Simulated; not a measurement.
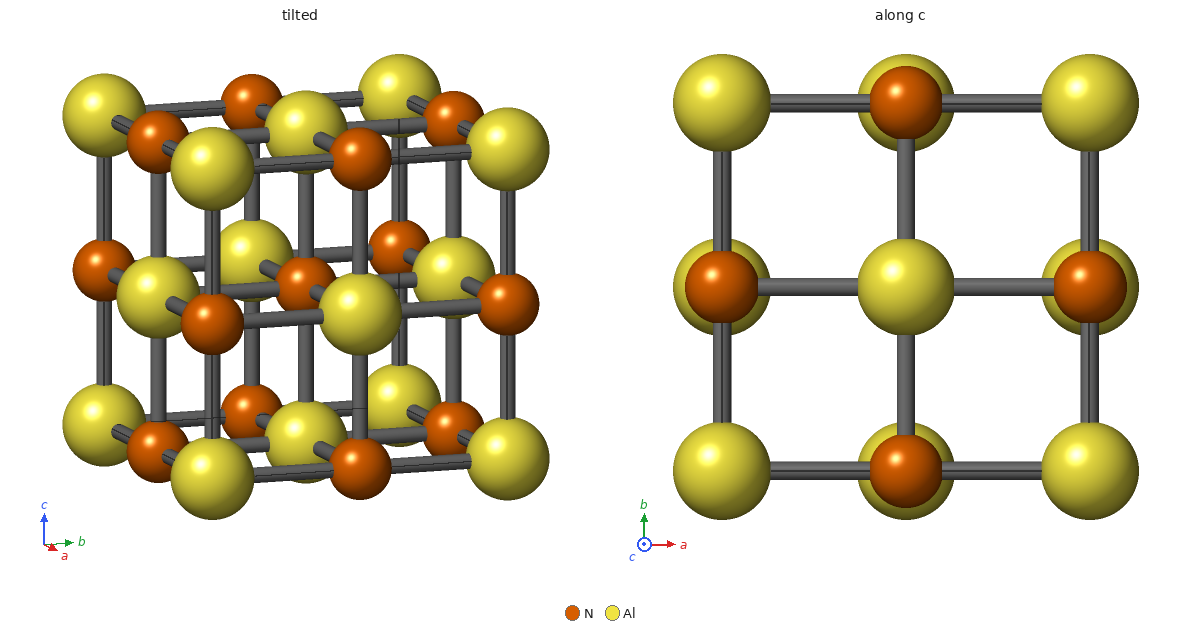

Structure drawing (ball-and-stick), viewed slightly off an axis and along the c axis. The conventional unit cell is outlined; an atom on or near a face, edge or corner is repeated at each equivalent position. Cell: a = 4.01 Å, b = 4.01 Å, c = 4.01 Å, α = 90.00°, β = 90.00°, γ = 90.00°.

What is drawn is a structure as deposited in the Crystallography Open Database, scaled to 103.9 % of the listed volume; it hasn't been relaxed. It went into a calculation with the program.

Q: Summary of the structure:

A: The compound is AlN. The structure has Fm-3m (No. 225) symmetry and a face-centred cubic lattice. Prototype: rock salt (NaCl type). There are 8 atoms in the cell: 4 Al, 4 N. About every N there are six Al in an octahedral arrangement at about 2.0 Å. The Al atoms are each bonded to six N in an octahedral arrangement at about 2.0 Å. The bonds build a three-dimensional framework.

Computed with DFT, PAW plane waves, PBE, spin-orbit. Settings: E_cut = 420 eV, k-points about 0.23 Å⁻¹ apart, Fermi-Dirac smearing of 0.12 eV, no moments seeded, so the run stays non-magnetic, spinor wavefunctions.

Q: Predict the gap.

A: An insulator at this level, with a gap of 4.88 eV on the k-mesh.

Q: List the Bader charges.

A: Al +2.50 e; N -2.50 e.

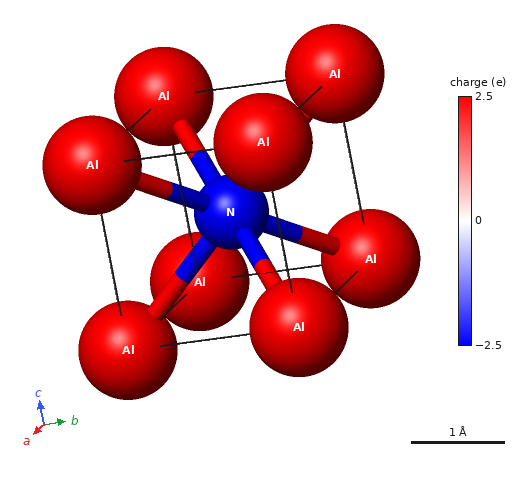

The atoms coloured by those charges. The run's cell of 2 atoms is drawn, so axes and origin can differ from the first picture.

Q: Is the structure in equilibrium?

A: No. All forces vanish to within 0.01 eV/Å. The pressure is 13.0 GPa, so the cell would expand.

Time and hardware: the run behind this (2 atoms in its input) took 7.2 s of wall time on 2 threads of Arm Neoverse V2, with a peak memory of 0.32 GiB. The command was `dft run input.yaml --threads 2 --pin off --max-ram 5120MiB --backend cpu --events-out ev --progress --plain --runs-dir out`. The host was shared, and the program was a development build.
